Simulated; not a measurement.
System: Cs$_{2}$PtC$_{2}$.

The calculation's input:

```
crystal:
  lattice:
    - [5.5758159639, 0.0, 0.0]
    - [-2.787907982, 4.8287982716, 0.0]
    - [0.0, 0.0, 5.2149488251]
  atoms:
    - { symbol: Cs, position: [0.3333333333, 0.6666666667, 0.2693272854] }
    - { symbol: Cs, position: [0.6666666667, 0.3333333333, 0.7306727146] }
    - { symbol: Pt, position: [0.0, 0.0, 0.0] }
    - { symbol: C, position: [0.0, 0.0, 0.3781673961] }
    - { symbol: C, position: [0.0, 0.0, 0.6218326039] }
basis:
  ecutwfc: 420
kpoints:
  mp_grid: { grid: [6, 6, 6] }
hamiltonian:
  xc: pbesol
scf:
  occupations: { method: gaussian, width: 0.02 }
output:
  forces: true
  stress: true
  eigenvalues: true
  write_density: true
  write_potential: true
  elf: true
  volumetric_format: npy
relax:
  adjacent_minimum: "off"
  f_tol: 0.005
  max_steps: 80
  cell: { stress_tol: 0.05 }
```

Command:

```sh
dft run input.yaml --threads 4 --pin off --max-ram 9216MiB --backend cpu --events-out ev --progress --plain --runs-dir out
```

Below, planes, directions and counts refer to the conventional cell (a = 5.58 Å, b = 5.58 Å, c = 5.21 Å, α = 90.00°, β = 90.00°, γ = 120.00°).

The fields are those of the relaxed geometry.

Space group P-3m1.

Theory: DFT PBEsol, scalar-relativistic, plane waves, PAW.

> Predict the valence pseudo-density and electron localisation function between the atoms.

C–C (1.27 Å): ρ at the midpoint is about 2.6 e/Å³; the ELF peaks at about 0.85 between the atoms.
Pt–C (1.97 Å): the density is about 1.1 e/Å³ at the midpoint; the ELF peaks at about 0.90 in the valence shell of C, 0.5 Å from its nucleus, and is about 0.30 at the midpoint.
Cs–C (3.27 Å): ρ at the midpoint is about 0.1 e/Å³; the ELF is about 0.05 at the midpoint: no localised pair shows between them.
Cs–C (3.71 Å): the density is about 0.07 e/Å³ at the midpoint; the ELF is about 0.05 at the midpoint; no shared electron pair shows on this line.

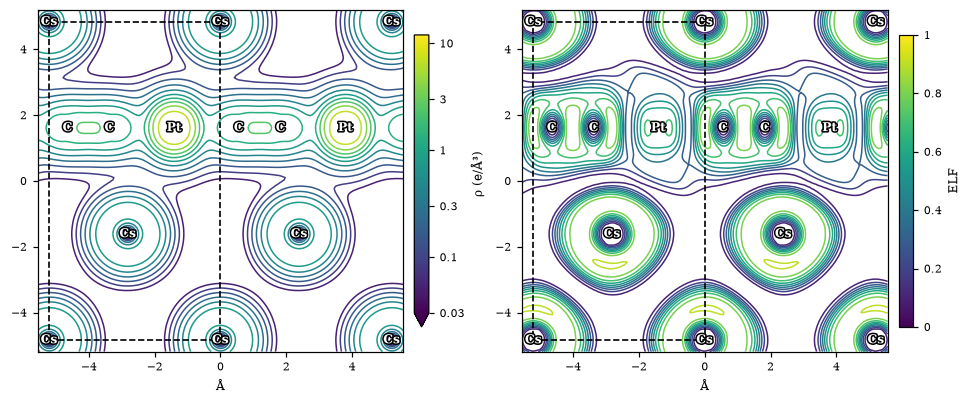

Computed valence pseudo-density and electron localisation function on the (110) plane of the conventional cell, in this order. 

The density is the valence pseudo-density of a PAW calculation; it isn't the true density close to the nuclei.
